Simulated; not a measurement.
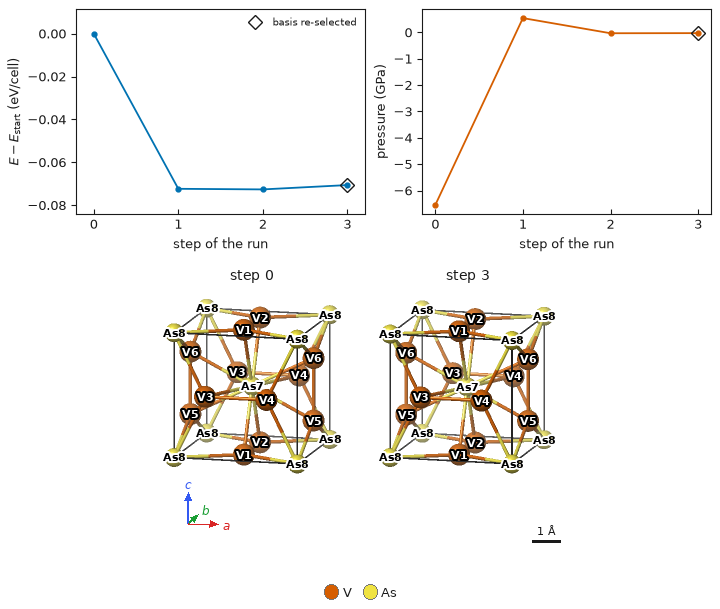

First and last geometry of a relaxation of crystalline V3As (set up in Pm-3n) (coarse preliminary run), with the history of the run. The picture is a ball-and-stick view of the cell of the calculation, seen slightly off an axis.

Level of theory: DFT PBE+D3(BJ), scalar-relativistic, plane waves, PAW.

The input:
```yaml
crystal:
  lattice:
    - [4.71085548, 0.0, 0.0]
    - [0.0, 4.71085548, 0.0]
    - [0.0, 0.0, 4.71085548]
  atoms:
    - { symbol: V, position: [0.5, 0.25, 0.0] }
    - { symbol: V, position: [0.5, 0.75, 0.0] }
    - { symbol: V, position: [0.25, 0.0, 0.5] }
    - { symbol: V, position: [0.75, 0.0, 0.5] }
    - { symbol: V, position: [0.0, 0.5, 0.25] }
    - { symbol: V, position: [0.0, 0.5, 0.75] }
    - { symbol: As, position: [0.5, 0.5, 0.5] }
    - { symbol: As, position: [0.0, 0.0, 0.0] }
basis:
  ecutwfc: 420
kpoints:
  mp_grid: { grid: [4, 4, 4] }
hamiltonian:
  xc: pbe
  dispersion: d3bj
scf:
  occupations: { method: gaussian, width: 0.1 }
  lower_state_search: "off"
output:
  forces: true
  stress: true
  eigenvalues: true
relax:
  adjacent_minimum: "off"
  f_tol: 0.04
  max_steps: 70
  cell: { stress_tol: 0.4 }
```

Command:
```bash
dft run input.yaml --threads 1 --pin off --max-ram 2048MiB --backend cpu --events-out ev --progress --plain --runs-dir out
```

### Read the history and describe the run.

It converged. No atom moves by more than 0.005 Å relative to the cell. The volume changes by −3.2 %, with a = b = c 4.711 → 4.660 Å (−1.1 %). Near-neighbour distances that change, for instance: V1–V3 2.885 → 2.854 Å, V1–As7 2.633 → 2.605 Å, V1–V2 2.355 → 2.330 Å. The space group stays Pm-3n (No. 223). Over 2 accepted moves (3 points after the start) the energy falls by 70.6 meV per cell of the calculation. All forces vanish by symmetry, so only the cell relaxes. Pressure: −6.55 GPa at the start and −0.03 GPa at the end. At 1 point the geometry stayed and the basis and grid were re-selected for the new cell (energy shift of 2.0 meV per cell of the calculation at most each time).

The PBE+D3(BJ) cell relaxation behind this (8 atoms in its input) needed 15 s (wall time) on one thread of Arm Neoverse V2, with a peak memory of 0.4 GiB. The host was shared with other jobs. The program was a development build.
